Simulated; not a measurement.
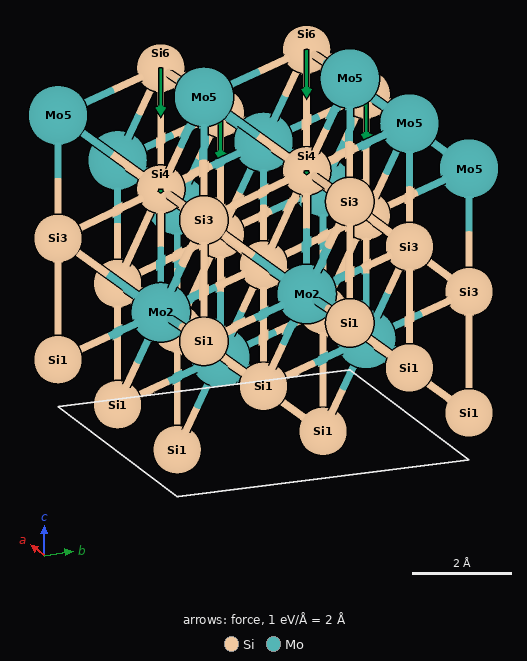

Starting geometry of a slab of composition Si$_{2}$Mo (cut from the I4/mmm phase) with the computed forces as green arrows. Style: ball-and-stick. Shown: the 2 × 2 repeat of the cell, outlined in the plane, without the vacuum, from a free direction.

Case: clean slab, lower half held. The slab is the (0 0 1) face of Si2Mo. 3 atoms are held fixed.

Computed with an electronic-structure code, DFT PBEsol, scalar-relativistic, plane waves, PAW. Set-up: plane-wave cutoff 420 eV; k-point mesh 9 × 9 × 1; occupations gaussian; smearing width 0.1 eV; no spin polarisation; dipole correction; atoms relaxed in a fixed cell; force threshold 0.03 eV/Å; at most 70 steps.

> What follows when this structure is relaxed?

It isn't relaxed: the largest force vector, on Si6, is 0.54 eV/Å. The atoms end up moving mostly along the starting forces (cosine between the two patterns 0.91). Over 3 geometry steps the energy falls by 48.4 meV per cell of the calculation. The largest force component left free by the constraints goes from 0.54 to 0.0057 eV/Å. Si6 moves most: 0.15 Å along the normal (−c). Largest moves by element: Si 0.15 Å, Mo 0.06 Å. The cell stays as it was. Near-neighbour distances that change, for instance: Si4–Si6 2.580 → 2.500 Å, Mo2–Si4 2.621 → 2.548 Å, Si3–Mo5 2.621 → 2.563 Å, Mo5–Si6 2.599 → 2.553 Å. Bond angles that change, for instance: Mo5–Si6–Mo5 120.5° → 124.2°.

Cost: a run of the PBEsol relaxation behind this (6 atoms in its input) took 18 s of wall time on one thread of Intel Xeon Platinum 8559C (Emerald Rapids), with a peak memory of 0.5 GiB. The command was `dft run input.yaml --threads 1 --pin off --max-ram 2560MiB --backend cpu --events-out ev --progress --plain --runs-dir out`. The host was shared with other jobs. The program was a development build.
